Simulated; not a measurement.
# KNiF3 (Pm-3m): reference runs, part 3 of 3

Earlier steps stand in the parts before.

**5. Single point, PBE, collinear spin, ferromagnetic start, 12.29 Å³/atom (volume scaled by 0.96)**

Input file input.yaml:

```yaml
crystal:
  lattice:
    - [3.9459393189, 0.0, 0.0]
    - [0.0, 3.9459393189, 0.0]
    - [0.0, 0.0, 3.9459393189]
  atoms:
    - { symbol: Ni, position: [0.5, 0.5, 0.5], spin: 1.0 }
    - { symbol: K, position: [0.0, 0.0, 0.0] }
    - { symbol: F, position: [0.5, 0.0, 0.5] }
    - { symbol: F, position: [0.0, 0.5, 0.5] }
    - { symbol: F, position: [0.5, 0.5, 0.0] }
hamiltonian:
  xc: pbe
  pseudopotentials: { kind: paw }
magnetization:
  spin_polarized: true
kpoints:
  mp_grid: { grid: [7, 7, 7] }
scf:
  occupations: { method: fermi_dirac, width: 0.05 }
output:
  forces: true
  stress: true
  eigenvalues: true
```

On the command line:

```bash
$ dft run input.yaml --threads 2 --pin off --max-ram 5120MiB --backend cpu --events-out ev --progress --plain --runs-dir out
```

Wall time 27 s (2 threads of Intel Xeon at 2.70GHz, shared host); peak memory 0.5 GiB.

It converged, with:

- Free energy: -9804.9405 eV
- Pressure: 9.4 GPa
- Band gap on the k mesh: 0.72 eV, indirect (least direct gap 1.06 eV)
- Net moment: 2.00 μB per cell
- Absolute moment: 2.03 μB per cell
- Site moments: Ni +1.68; K -0.00; F +0.08 μB

Caveat: odd divisions of the mesh miss points on the zone boundary, where band edges often lie, so the gap on the mesh can be too wide; the pressure holds a Pulay correction of +0.6 GPa for the finite cutoff; a cell with one magnetic atom can't hold antiferromagnetic order, which such compounds often take.

**6. Single point, PBE, collinear spin, ferromagnetic start, 12.54 Å³/atom (volume scaled by 0.98)**

Changes to input.yaml since step 5:

```diff
@@ -2,5 +2,5 @@
   lattice:
-    - [3.9459393189, 0.0, 0.0]
-    - [0.0, 3.9459393189, 0.0]
-    - [0.0, 0.0, 3.9459393189]
+    - [3.9731535535, 0.0, 0.0]
+    - [0.0, 3.9731535535, 0.0]
+    - [0.0, 0.0, 3.9731535535]
   atoms:
```

Potentials or basis: built-in PAW.

On the command line:

```bash
$ dft run input.yaml --threads 2 --pin off --max-ram 5120MiB --backend cpu --events-out ev --progress --plain --runs-dir out
```

Run time: 24 s. Hardware: 2 threads of Intel Xeon at 2.70GHz, shared host; peak memory 0.5 GiB.

Results (log left out):

| Quantity | Value |
| --- | --- |
| Free energy | -9805.0061 eV |
| Pressure | 7.1 GPa |
| Band gap on the k mesh | 0.76 eV, indirect (least direct gap 1.09 eV) |
| Net moment | 2.00 μB per cell |
| Absolute moment | 2.03 μB per cell |
| Site moments | Ni +1.68; K -0.00; F +0.08 μB |

Caveat: odd divisions of the mesh miss points on the zone boundary, where band edges often lie, so the gap on the mesh can be too wide; the pressure holds a Pulay correction of +0.6 GPa for the finite cutoff; a cell with one magnetic atom can't hold antiferromagnetic order, which such compounds often take.

**7. Single point, PBE, collinear spin, ferromagnetic start, 12.80 Å³/atom**

Changes to input.yaml since step 6:

```diff
@@ -2,5 +2,5 @@
   lattice:
-    - [3.9731535535, 0.0, 0.0]
-    - [0.0, 3.9731535535, 0.0]
-    - [0.0, 0.0, 3.9731535535]
+    - [4.0, 0.0, 0.0]
+    - [0.0, 4.0, 0.0]
+    - [0.0, 0.0, 4.0]
   atoms:
```

On the command line:

```bash
$ dft run input.yaml --threads 2 --pin off --max-ram 5120MiB --backend cpu --events-out ev --progress --plain --runs-dir out
```

Run time: 10 s. Hardware: 2 threads of Intel Xeon at 2.70GHz, shared host; peak memory 0.4 GiB.

It converged, with:

```yaml
Free_energy: -9805.0549 eV
Pressure: 5.1 GPa
Band_gap_on_the_k_mesh: 0.81 eV, indirect (least direct gap 1.12 eV)
Net_moment: 2.00 μB per cell
Absolute_moment: 2.03 μB per cell
Site_moments: Ni +1.68; K -0.00; F +0.08 μB
```

Caveat: odd divisions of the mesh miss points on the zone boundary, where band edges often lie, so the gap on the mesh can be too wide; the pressure holds a Pulay correction of +0.6 GPa for the finite cutoff; a cell with one magnetic atom can't hold antiferromagnetic order, which such compounds often take.

**8. Single point, PBE, collinear spin, ferromagnetic start, 13.06 Å³/atom (volume scaled by 1.02)**

Changes to input.yaml since step 7:

```diff
@@ -2,5 +2,5 @@
   lattice:
-    - [4.0, 0.0, 0.0]
-    - [0.0, 4.0, 0.0]
-    - [0.0, 0.0, 4.0]
+    - [4.0264908382, 0.0, 0.0]
+    - [0.0, 4.0264908382, 0.0]
+    - [0.0, 0.0, 4.0264908382]
   atoms:
@@ -24 +24,5 @@
   eigenvalues: true
+  write_density: true
+  write_potential: true
+  elf: true
+  volumetric_format: npy
```

On the command line:

```bash
$ dft run input.yaml --threads 2 --pin off --max-ram 5120MiB --backend cpu --events-out ev --progress --plain --runs-dir out
```

Run time: 7.8 s. Hardware: 2 threads of Intel Xeon at 2.70GHz, shared host; peak memory 0.41 GiB.

Results (log left out):

- Free energy: -9805.0877 eV
- Pressure: 3.2 GPa
- Band gap on the k mesh: 0.85 eV, indirect (least direct gap 1.13 eV)
- Net moment: 2.00 μB per cell
- Absolute moment: 2.03 μB per cell
- Site moments: Ni +1.69; K -0.00; F +0.08 μB

Caveat: odd divisions of the mesh miss points on the zone boundary, where band edges often lie, so the gap on the mesh can be too wide; the pressure holds a Pulay correction of +0.6 GPa for the finite cutoff; a cell with one magnetic atom can't hold antiferromagnetic order, which such compounds often take.

**9. Single point, PBE, collinear spin, ferromagnetic start, 13.31 Å³/atom (volume scaled by 1.04)**

Changes to input.yaml since step 8:

```diff
@@ -2,5 +2,5 @@
   lattice:
-    - [4.0264908382, 0.0, 0.0]
-    - [0.0, 4.0264908382, 0.0]
-    - [0.0, 0.0, 4.0264908382]
+    - [4.0526376153, 0.0, 0.0]
+    - [0.0, 4.0526376153, 0.0]
+    - [0.0, 0.0, 4.0526376153]
   atoms:
@@ -24,5 +24 @@
   eigenvalues: true
-  write_density: true
-  write_potential: true
-  elf: true
-  volumetric_format: npy
```

Potentials or basis: built-in PAW.

On the command line:

```bash
$ dft run input.yaml --threads 2 --pin off --max-ram 5120MiB --backend cpu --events-out ev --progress --plain --runs-dir out
```

It took 7.3 s on 2 threads of Intel Xeon at 2.70GHz, shared host; peak memory 0.41 GiB.

Results (log left out):

| Quantity | Value |
| --- | --- |
| Free energy | -9805.1067 eV |
| Pressure | 1.6 GPa |
| Band gap on the k mesh | 0.87 eV, indirect (least direct gap 1.13 eV) |
| Net moment | 2.00 μB per cell |
| Absolute moment | 2.03 μB per cell |
| Site moments | Ni +1.69; K -0.00; F +0.08 μB |

Caveat: odd divisions of the mesh miss points on the zone boundary, where band edges often lie, so the gap on the mesh can be too wide; the pressure holds a Pulay correction of +0.6 GPa for the finite cutoff; a cell with one magnetic atom can't hold antiferromagnetic order, which such compounds often take.

**10. Single point, PBE, collinear spin, ferromagnetic start, 13.57 Å³/atom (volume scaled by 1.06)**

Changes to input.yaml since step 9:

```diff
@@ -2,5 +2,5 @@
   lattice:
-    - [4.0526376153, 0.0, 0.0]
-    - [0.0, 4.0526376153, 0.0]
-    - [0.0, 0.0, 4.0526376153]
+    - [4.0784512897, 0.0, 0.0]
+    - [0.0, 4.0784512897, 0.0]
+    - [0.0, 0.0, 4.0784512897]
   atoms:
```

On the command line:

```bash
$ dft run input.yaml --threads 2 --pin off --max-ram 5120MiB --backend cpu --events-out ev --progress --plain --runs-dir out
```

Run time: 7.8 s. Hardware: 2 threads of Intel Xeon at 2.70GHz, shared host; peak memory 0.41 GiB.

The run converged. Its results:

```yaml
Free_energy: -9805.1133 eV
Pressure: 0.1 GPa
Band_gap_on_the_k_mesh: 0.87 eV, indirect (least direct gap 1.12 eV)
Net_moment: 2.00 μB per cell
Absolute_moment: 2.03 μB per cell
Site_moments: Ni +1.69; K -0.00; F +0.08 μB
```

Caveat: odd divisions of the mesh miss points on the zone boundary, where band edges often lie, so the gap on the mesh can be too wide; the pressure holds a Pulay correction of +0.5 GPa for the finite cutoff; a cell with one magnetic atom can't hold antiferromagnetic order, which such compounds often take.

**11. Equation of state, PBE, collinear spin, ferromagnetic start**

Potentials or basis: built-in PAW.

No new run: the results of the series are fitted here.

Results:

* Equilibrium volume: 13.58 Å³/atom (rough: see the caveat)
* Bulk modulus: 74 GPa (rough)

Energy against volume, from the lowest point:
```csv
volume (Å³/atom),energy (meV/atom)
12.032,51.56
12.288,34.56
12.544,21.44
12.800,11.69
13.056,5.13
13.312,1.33
13.568,0.00
```

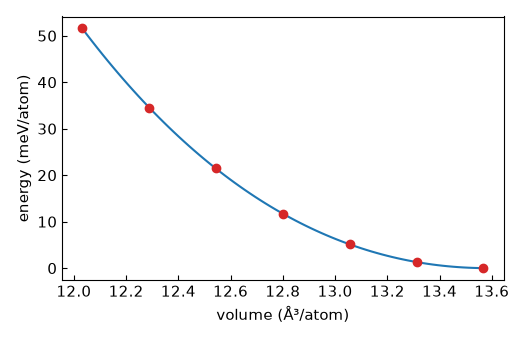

Energy against volume with the fitted curve.

Caveat: the fit and the pressures disagree, or the minimum lies at the end of the range.

**12. The runs side by side**

```tsv
task	cell	gap on the mesh (eV)	pressure (GPa)	moment (μB)
single point	as given	0.81	5.1	2.00
single point	atoms moved at random, drawn with an rms of 0.05 Å	0.81	5.2	2.00
equation of state	as given	-	-	-
```

Alike in all rows: level PBE; potentials or basis built-in PAW; spin collinear, ferromagnetic start; k mesh 7 × 7 × 7; cutoff (eV) 420; smearing fermi-dirac 0.05 eV.

Caveats: odd divisions of the mesh miss points on the zone boundary, where band edges often lie, so the gap on the mesh can be too wide (some runs); a cell with one magnetic atom can't hold antiferromagnetic order, which such compounds often take (some runs); the fit and the pressures disagree, or the minimum lies at the end of the range (some runs).

Absolute energies hang on the potentials; compare differences alone.
